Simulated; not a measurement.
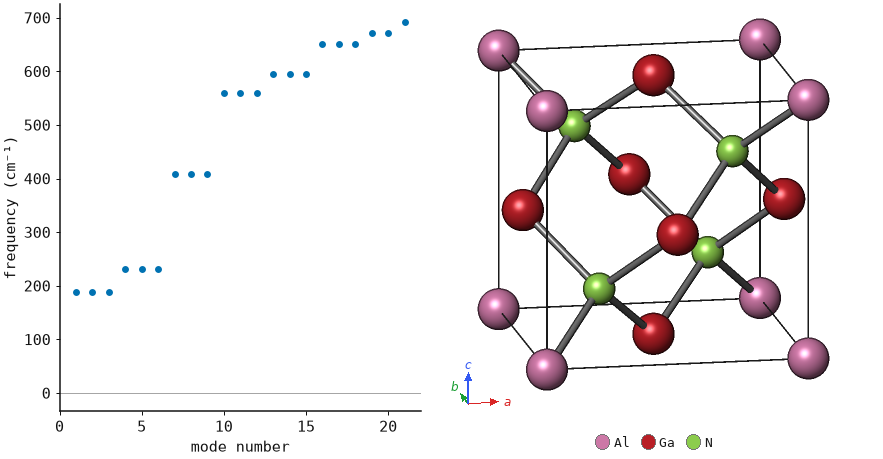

Computed with an electronic-structure code: harmonic phonon frequencies at the zone centre with atoms at rest in the given cell, without the long-range term of polar modes, the three translations left out, imaginary frequencies are negative; plane waves with PAW datasets, Γ-centred k mesh. Level: PBEsol, no spin polarisation.

wave cutoff 420 eV; k mesh 6×6×6; occupations fixed; pressure 0 GPa; phonon method linear response.

Starting cell:
```xyz
8
Lattice="4.4676 0.0000 0.0000 0.0000 4.4676 0.0000 0.0000 0.0000 4.4676" Properties=species:S:1:pos:R:3 pbc="T T T"
Al    0.0000    0.0000    0.0000
Ga    2.2338    2.2338    0.0000
Ga    2.2338    0.0000    2.2338
Ga    0.0000    2.2338    2.2338
N     3.3732    3.3732    1.0944
N     3.3732    1.0944    3.3732
N     1.0944    3.3732    3.3732
N     1.0944    1.0944    1.0944
```

Caption: Zone-centre optical phonon frequencies (the three acoustic modes are left out) for AlGa₃N₄, space group P-43m (No. 215). The conventional cell is drawn beside the plot.

No frequency is imaginary, so the structure is stable to these displacements (zone-boundary modes weren't tested here). The highest mode lies at 691.6 cm⁻¹ (without the field of polar modes). The optical modes lie at 188.5 (×3), 232.1 (×3), 409.1 (×3), 559.1 (×3), 594.2 (×3), 650.6 (×3), 671.2 (×2), 691.6 cm⁻¹.

Keep in mind: response not fully shown to be converged on the k mesh.

Time and hardware: a run of the PBEsol phonon calculation behind this took 5.2 min (wall time) on 2 threads of Intel Xeon at 2.5 GHz (Skylake/Cascade Lake), with a peak memory of 1.9 GiB. Launch command: `dft run input.yaml --threads 2 --pin off --max-ram 7168MiB --backend cpu --events-out ev --progress --plain --runs-dir out`. The host was shared, so the time is rough. The program was a development build.
